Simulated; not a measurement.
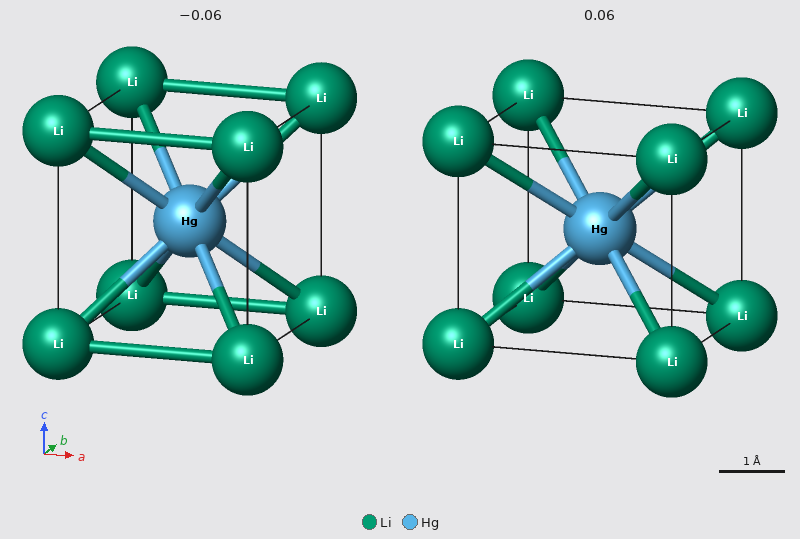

Crystalline LiHg (set up in Pm-3m), under uniaxial strain along a (b, c relaxed, atoms fixed by symmetry), with energies (extrapolated to zero smearing) counted from the relaxed crystal, which is the row at zero. The picture shows the first and the last member. Style: ball-and-stick. Shown: the cell of the calculation, slightly off an axis.

Computed with an electronic-structure code: DFT r2SCAN, scalar-relativistic, plane waves, PAW. Settings: plane-wave cutoff 500 eV; k-point mesh 12 × 12 × 12; occupations gaussian; smearing width 0.1 eV; no spin polarisation; force threshold 0.008 eV/Å.

```json
{"strain": "−0.06", "energy (meV/atom)": "3.79", "a (Å)": "3.097", "b (Å)": "3.380"}
{"strain": "−0.04", "energy (meV/atom)": "0.82", "a (Å)": "3.163", "b (Å)": "3.361"}
{"strain": "−0.02", "energy (meV/atom)": "0.30", "a (Å)": "3.229", "b (Å)": "3.329"}
{"strain": "0.0", "energy (meV/atom)": "0.00", "a (Å)": "3.295", "b (Å)": "3.295"}
{"strain": "0.02", "energy (meV/atom)": "?", "a (Å)": "?", "b (Å)": "?"}
{"strain": "0.04", "energy (meV/atom)": "1.26", "a (Å)": "3.427", "b (Å)": "3.241"}
{"strain": "0.06", "energy (meV/atom)": "1.65", "a (Å)": "3.493", "b (Å)": "3.212"}
```

Fill in the missing row.

Answer. A parabola through three neighbouring rows (0.0, 0.04, 0.06) gives, with Lagrange weights, (0.3333)(0.00) + (1.0000)(1.26) + (−0.3333)(1.65) = 0.71 meV/atom. The calculation gives 0.09 meV/atom (a = 3.361 Å, b = 3.265 Å). The estimate is 0.62 meV/atom too high. The miss is large: three rows don't fix the curve here, or the series isn't smooth. From the first member to the last: Li–Li 3.097 → 3.493 Å, Hg–Hg 3.097 → 3.493 Å, Hg–Hg 3.380 → 3.212 Å.

The whole series:

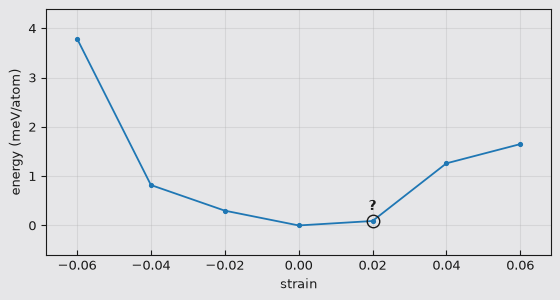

Wall time of the runs with 2 atoms in the input, where recorded: r2SCAN single point, 4.6 s; r2SCAN cell relaxation (6 runs), 27 to 49 s each. They ran on one thread (processor not recorded). Each time covers all that its run computed. The program was a development build.
